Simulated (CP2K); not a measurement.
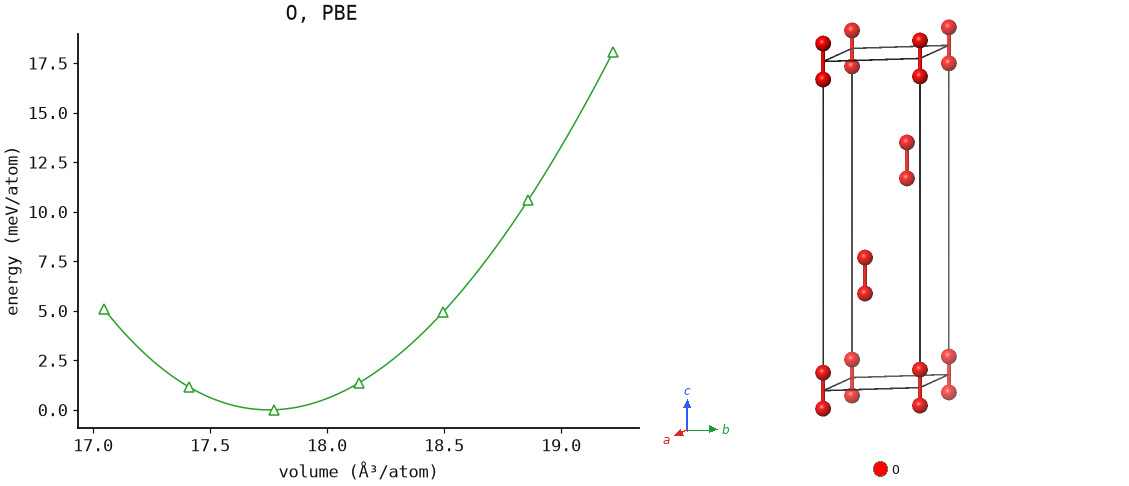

The figure shows the energy against volume for O, space group R-3m (No. 166). The conventional cell is drawn beside the plot.

Structure:
```cif
data_structure
_symmetry_space_group_name_H-M 'P 1'
_symmetry_Int_Tables_number 1
_cell_length_a 4.2034
_cell_length_b 4.2034
_cell_length_c 4.2034
_cell_angle_alpha 46.966
_cell_angle_beta 46.966
_cell_angle_gamma 46.966
_cell_volume 36.27
loop_
_atom_site_label
_atom_site_type_symbol
_atom_site_fract_x
_atom_site_fract_y
_atom_site_fract_z
_atom_site_occupancy
O1 O 0.05461 0.05461 0.05461 1
O2 O 0.94539 0.94539 0.94539 1
```

Computed with CP2K 2026.2: DFT in Gaussian orbitals with a plane-wave density, no spin polarisation; energies at scaled volumes of the given cell, shape and fractions fixed, counted from the fit's minimum, third-order Birch-Murnaghan fit. Level: PBE.

```csv
setting,value
k mesh,9×9×9
occupations,Fermi–Dirac
smearing width,0.05 eV
potentials,GTH PBE with UZH TZVP basis
density cutoff,8163 eV
program settings,"ngrids 5, rel cutoff ry 60, cutoff ry 600, basis sets O TZVP-MOLOPT-PBE-GTH-q6"
```

From this curve and the settings, what does the calculation give for the pressure at the same points?

The pressure falls from 2.39 GPa at volume 17.05 Å³/atom to −3.68 GPa at 19.22 Å³/atom, and changes sign near 17.75 Å³/atom.

| volume (Å³/atom) | pressure (GPa) |
| --- | --- |
| 17.05 | 2.39 |
| 17.41 | 1.10 |
| 17.77 | −0.06 |
| 18.13 | −1.11 |
| 18.50 | −2.06 |
| 18.86 | −2.91 |
| 19.22 | −3.68 |

Caveats: spin is off for a triplet molecule; the atomic fractions, and in a volume scan the shape, are frozen while scaling, which makes layered, chain and framework solids too stiff.

The PBE equation of state behind this (2 atoms in its input) took 98 s of wall time on one thread of Intel Xeon Platinum 8488C (Sapphire Rapids). The host was shared, so the time is rough.
